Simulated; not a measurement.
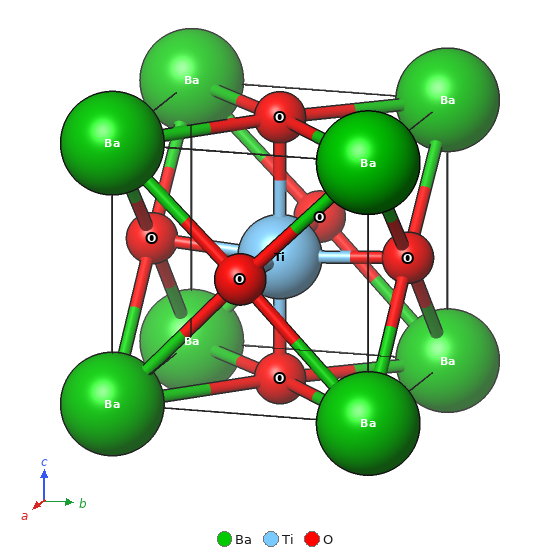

Ball-and-stick representation of a periodic structure, projected slightly off an axis. The parallelepiped is the conventional unit cell. Cell: a = 3.97 Å, b = 3.97 Å, c = 3.99 Å, α = 90.00°, β = 90.00°, γ = 90.00°.

Where the cell comes from: a structure as deposited in the Crystallography Open Database, scaled to 98.1 % of the listed volume. No relaxation was applied. It was the input of a calculation with the program.

Give a description of the structure.

Answer. The stoichiometry is BaTiO3. It is primitive tetragonal, space group P4mm (No. 99). Atoms per cell: 5 (1 Ba, 1 Ti, 3 O). Each Ba atom is coordinated by twelve O in a cuboctahedral arrangement at about 2.8 to 2.9 Å. About every Ti there are six O in a distorted octahedral arrangement at about 1.9 to 2.1 Å. Around each O lie four Ba and two Ti in a distorted octahedral arrangement (about 2.8 to 2.9 Å to Ba, 1.9 to 2.1 Å to Ti). The bonds build a three-dimensional framework.

Electronic-structure method: DFT, PAW plane waves, r2SCAN. Parameters: E_cut = 500 eV, the zone sampled with 7×7×7 points, Gaussian smearing of 0.077 eV, no spin polarisation.

How large a gap does the method give, if there is one?

Answer. A semiconductor at this level, with a gap of 2.34 eV on the k-mesh.

State the Bader charges by element.

Answer. Ba +1.57 e; Ti +2.31 e; O -1.29 e.

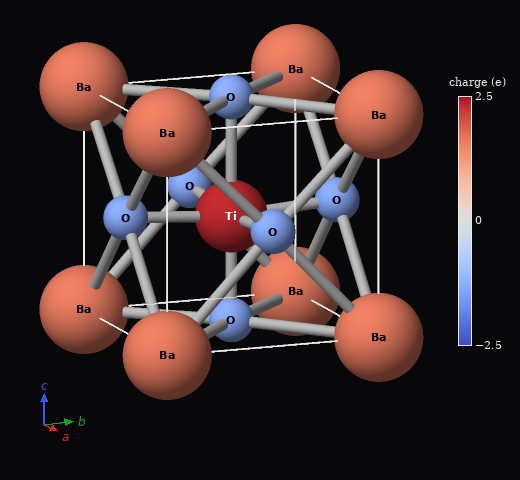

The atoms coloured by those charges. The run's cell of 5 atoms is drawn.

Has the structure come to rest?

Answer. No. The largest force is 0.29 eV/Å, on O. The pressure is 3.1 GPa, so the cell would expand.

Timing: the run behind this (5 atoms in its input) took 68 s of wall time on one thread (processor not recorded). The program was a development build.
